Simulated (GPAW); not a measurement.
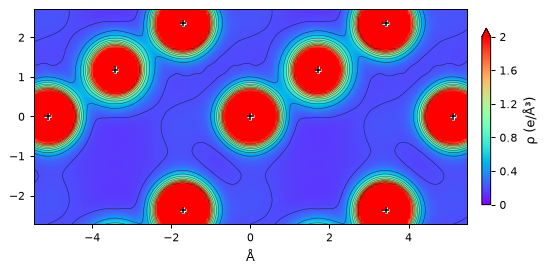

The valence electron density on a plane through atoms (crosses mark nuclei in the plane).

Method: Kohn-Sham DFT of a periodic cell, PBEsol, PAW data sets made by gpaw-setup for the functional (GPAW 26.7.0).

Candidates:
A. TiP, a = 3.51 Å, b = 3.51 Å, c = 11.75 Å, α = 90.00°, β = 90.00°, γ = 120.00°. Space group P6₃/mmc; not relaxed (largest force 1.4 eV/Å); computed pressure about −5 GPa in this cell.
B. Ti$_{6}$O, a = 5.13 Å, b = 5.13 Å, c = 4.74 Å, α = 90.00°, β = 90.00°, γ = 120.00°. Space group P-31m; not relaxed (largest force 0.5 eV/Å); computed pressure about −5 GPa in this cell.
C. V$_{3}$Ge, a = 4.78 Å, b = 4.78 Å, c = 4.78 Å, α = 90.00°, β = 90.00°, γ = 90.00°. Space group Pm-3n; computed pressure about −7 GPa in this cell; spin-polarised.

Which candidate gave the map?

Answer. Candidate B: Ti$_{6}$O on the (100) plane of the conventional cell, which holds Ti and O. Ti–O (2.08 Å): the density is about 0.5 e/Å³ at the midpoint. Ti–Ti (2.92 Å): the density is about 0.18 e/Å³ at the midpoint.

Run times: 3 timed runs behind this (PBEsol single point; inputs of 7 to 8 atoms) needed 2.6 to 6.3 min of wall time each, on one thread of Arm Neoverse V2. The hosts were shared with other jobs.
